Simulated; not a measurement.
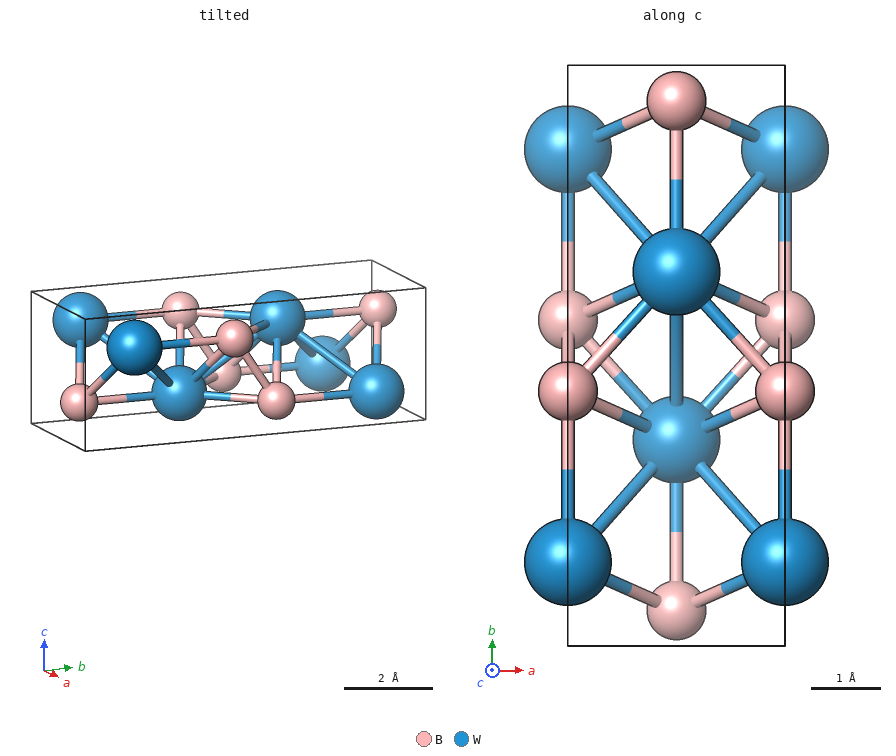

A ball-and-stick picture of a crystal structure, seen slightly off an axis and along the c axis. The edges of the conventional unit cell are marked. Cell: a = 3.16 Å, b = 8.46 Å, c = 3.09 Å, α = 90.00°, β = 90.00°, γ = 90.00°.

Its origin is a structure listed in the Materials Project. Earlier steps of the study may have refined or changed the cell and positions. It was run through an electronic-structure code as a DFT input.

### Describe the arrangement of the atoms.

Formula: BW. The lattice is base-centred orthorhombic and the space group Cmcm (No. 63). One cell contains 4 B, 4 W, 8 atoms in all. The coordination shell of B holds seven W and two B (about 2.3 to 2.5 Å to W, 1.9 Å to B). About every W there are seven B and six W (about 2.3 to 2.5 Å to B, 2.8 to 2.9 Å to W). Some metal-metal contacts may not be counted. The bonds build a three-dimensional framework.

Level of theory and settings: DFT r2SCAN, scalar-relativistic, plane waves, PAW, cutoff 500 eV, k-points about 0.15 Å⁻¹ apart, Gaussian smearing of 0.1 eV, no spin polarisation.

### Does it come out as a metal, or with a gap?

No gap: in this calculation bands cross the Fermi level.

### How charged are the atoms, by the Bader scheme?

B -0.81 e; W +0.81 e.

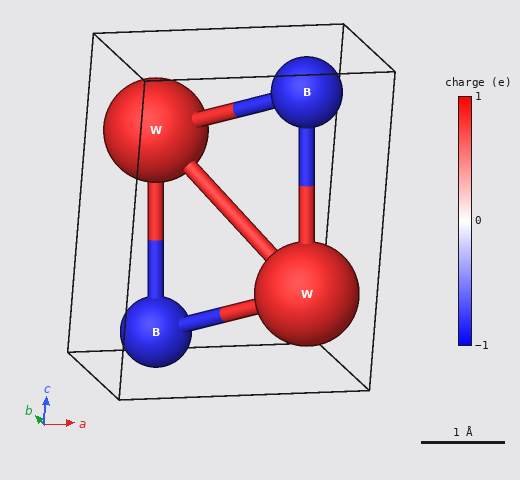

The atoms coloured by those charges. The run's cell of 4 atoms is drawn in a reduced setting, so axes and origin can differ from the first picture.

### Does the calculation find this structure at rest?

Yes. All forces vanish to within 0.01 eV/Å. The pressure is 0.0 GPa, close to zero.

Run time: the r2SCAN single point behind this (4 atoms in its input) took 3.6 min (wall time) on one thread of Arm Neoverse V1. Command: `dft run input.yaml --threads 1 --pin off --max-ram 2560MiB --backend cpu --events-out ev --progress --plain --runs-dir out`. The host was shared, so the time is rough. The program was a development build.
